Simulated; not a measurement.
The structure in question:

```yaml
crystal:
  lattice:
    - [4.59000, 0.00000, 0.00000]
    - [0.00000, 10.79500, 0.00000]
    - [0.00000, 0.00000, 3.91000]
  atoms:
    - { symbol: Ca, position: [0.00000, 0.36000, 0.75000] }
    - { symbol: Ca, position: [0.50000, 0.14000, 0.25000] }
    - { symbol: Si, position: [0.00000, 0.07000, 0.75000] }
    - { symbol: Si, position: [0.50000, 0.43000, 0.25000] }
    - { symbol: Ca, position: [0.50000, 0.86000, 0.75000] }
    - { symbol: Ca, position: [0.00000, 0.64000, 0.25000] }
    - { symbol: Si, position: [0.50000, 0.57000, 0.75000] }
    - { symbol: Si, position: [0.00000, 0.93000, 0.25000] }
```

### Describe what this structure looks like.

Chemical formula CaSi. The atoms follow space group Cmcm (No. 63); the Bravais lattice is base-centred orthorhombic. Cell content 4 Ca, 4 Si; Z = 4. Ca is linked to seven Si at 3.11 to 3.23 Å. Each Si atom is coordinated by seven Ca and two Si (3.11 to 3.23 Å to Ca, 2.47 Å to Si). With all bonds counted the structure is a three-dimensional framework. Leaving out the bonds to Ca, what remains is Si chains along [001].

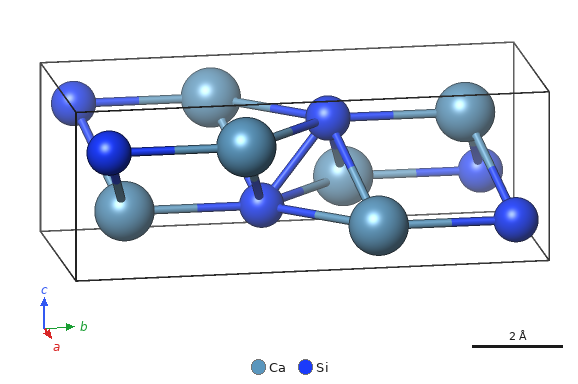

We look at a ball-and-stick model of the crystal slightly off an axis. The conventional unit cell is drawn as a box.

Starting structure: a structure as deposited in the Crystallography Open Database. Earlier steps of the study may have refined or changed the cell and positions. It was run through an electronic-structure code as a DFT input.

Cost: the run behind this (4 atoms in its input) took 43 s of wall time on one thread (processor not recorded). The command was `dft run input.yaml --threads 1 --pin off --max-ram 3072MiB --backend cpu --events-out ev --progress --plain --runs-dir out`. The program was a development build.
